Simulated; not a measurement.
Given this structure:

```cif
data_structure
_symmetry_space_group_name_H-M 'P 21/c'
_symmetry_Int_Tables_number 14
_cell_length_a 7.0092
_cell_length_b 9.3055
_cell_length_c 9.1605
_cell_angle_alpha 90.000
_cell_angle_beta 110.923
_cell_angle_gamma 90.000
_cell_volume 558.09
loop_
_atom_site_label
_atom_site_type_symbol
_atom_site_symmetry_multiplicity
_atom_site_Wyckoff_symbol
_atom_site_fract_x
_atom_site_fract_y
_atom_site_fract_z
_atom_site_occupancy
Na1 Na 4 e 0.73622 0.28660 0.81761 1
Na2 Na 4 e 0.24332 0.06932 0.97798 1
Na3 Na 4 e 0.77826 0.97290 0.61121 1
B1 B 4 e 0.22485 0.17133 0.68224 1
P1 P 4 e 0.44667 0.43860 0.23165 1
P2 P 4 e 0.99728 0.27551 0.63534 1
```

Summarise the structure in words.

Composition: Na3BP2. Its lattice is primitive monoclinic, its space group P2_1/c (No. 14). The cell has 24 atoms, namely 12 Na, 4 B, 8 P.

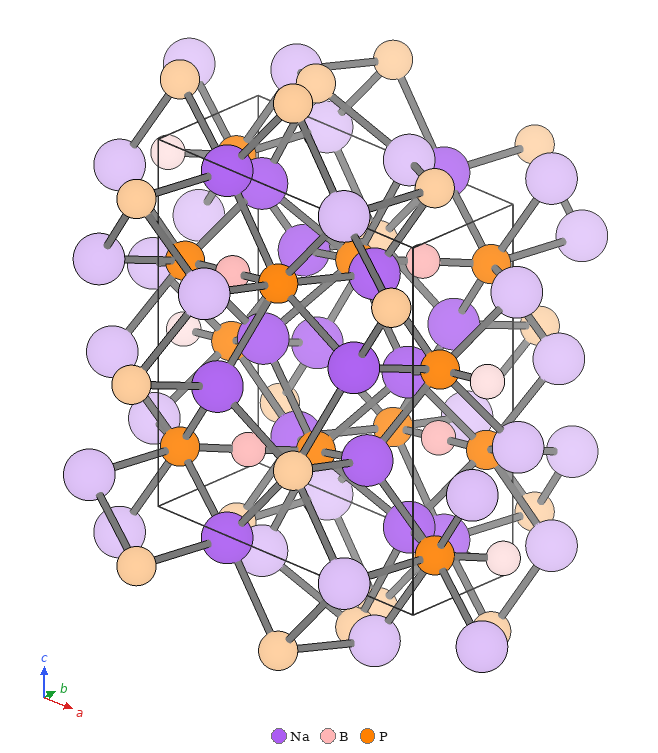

Ball-and-stick representation of a periodic structure, projected slightly off an axis. Lines trace the edges of the conventional unit cell. Bonds that leave the box are completed with the atoms at their other ends, in fainter colours. Colours: sodium purple, boron pink, phosphorus orange.

The model was built from a structure listed in the Materials Project. Earlier steps of the study may have refined or changed the cell and positions. A calculation with the program used it as input.

The run behind this (24 atoms in its input) took 60 s (wall time) on one thread of Intel Xeon 6975P-C (Granite Rapids). The command was `dft run input.yaml --threads 1 --pin off --max-ram 2560MiB --backend cpu --events-out ev --progress --plain --runs-dir out`. The host was shared with other jobs. The program was a development build.
